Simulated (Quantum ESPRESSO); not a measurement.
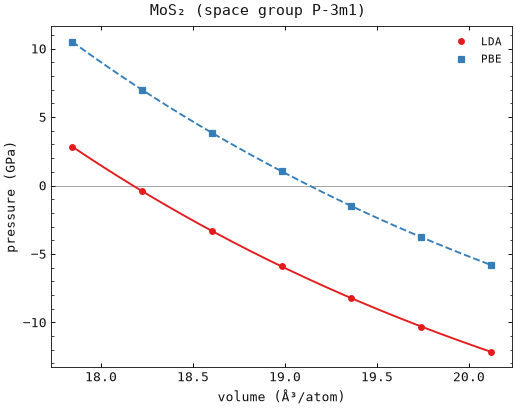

Plotted: pressure against volume, with one curve for each functional, for MoS₂ (space group P-3m1).

Computed with Quantum ESPRESSO 7.5: plane-wave DFT, no spin polarisation; energies at scaled volumes of the given cell, shape and fractions fixed, counted from the fit's minimum, third-order Birch-Murnaghan fit. All runs: no spin polarisation.

- k mesh: 9×9×4
- occupations: Fermi–Dirac
- smearing width: 0.05 eV

Settings that differ: LDA: density cutoff 4350 eV, wave cutoff 1090 eV, potentials PseudoDojo-0.4.1-SR-LDA-standard; PBE: density cutoff 5990 eV, wave cutoff 816 eV, potentials SSSP-1.3-efficiency-PBE.

Question: Order the curves by fitted equilibrium volume, smallest first.

Answer: LDA 18.174, PBE 19.135 Å³/atom.

Question: Order the curves by fitted bulk modulus, smallest first.

Answer: PBE 129.0, LDA 149.4 GPa.

Question: For LDA: what does the pressure do across the range?

Answer: It falls from 2.85 GPa at volume 17.84 Å³/atom to −12.15 GPa at 20.12 Å³/atom, and changes sign near 18.18 Å³/atom.

Question: For PBE: how does the pressure vary with volume?

Answer: It falls from 10.51 GPa at volume 17.84 Å³/atom to −5.81 GPa at 20.12 Å³/atom, and changes sign near 19.14 Å³/atom.

Note: the atomic fractions, and in a volume scan the shape, are frozen while scaling, which makes layered, chain and framework solids too stiff.

Wall-clock times with 3 atoms in the input: PBE single point (7 runs), 48 to 51 s each; LDA single point (7 runs), 51 to 67 s each; PBE equation of state, 5.8 min; LDA equation of state, 6.8 min. They ran on one thread of Arm Neoverse V1 or Intel Xeon at 2.7 GHz. Launch command: `OMP_NUM_THREADS=1 pw.x -in pw.in > pw.out`. The times give a sense of scale, and aren't a controlled comparison. The hosts were shared, so the times are rough.
